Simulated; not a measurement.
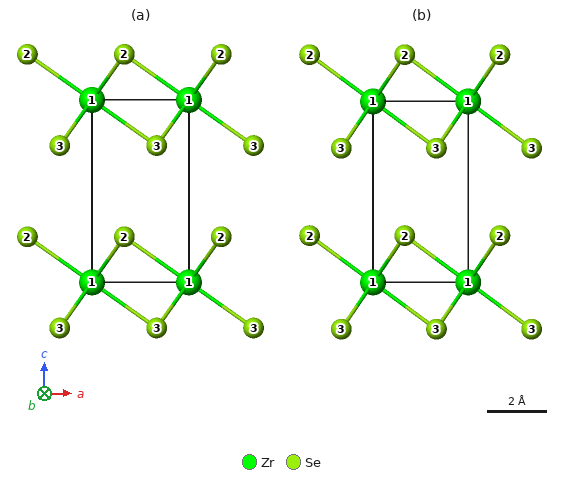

The structure of crystalline ZrSe₂ (set up in P-3m1) before (left) and after (right) a relaxation, at one scale.

A ball-and-stick model of the cell of the calculation, seen along the b axis.

Level of theory: DFT PBEsol, scalar-relativistic, plane waves, PAW. (plane-wave cutoff 420 eV; k-point mesh 12 × 12 × 6; occupations gaussian; smearing width 0.02 eV; no spin polarisation; cell and atoms relaxed; force threshold 0.005 eV/Å; at most 80 steps)

Question: What changed between the two?

Answer: The energy falls by 7.2 meV per atom in 3 accepted moves (5 points after the start). Largest force component: 0.087 eV/Å at the start, 0.00026 eV/Å at the end. Pressure: −1.23 GPa at the start and 0.00 GPa at the end. The line search rejected the trial step at point 1 of the run, counted from 0. The SCF was repeated once at an unchanged geometry on a basis and grid sized afresh for the cell, which shifted the energy by 0.1 meV per atom at most. The largest moves relative to the cell, 0.052 Å, are those of Se2 and Se3. Se3 goes along −c. Zr stays in place. Cell: a = b 3.798 → 3.729 Å (−1.8 %), c 6.192 → 6.141 Å (−0.8 %). Volume −4.4 %. Near-neighbour distances that change, for instance: Zr1–Se2 2.684 → 2.675 Å. The space group stays P-3m1 (No. 164). The run took 30 s on 2 threads of Arm Neoverse V2, with other jobs on the host, peak memory 0.49 GiB.
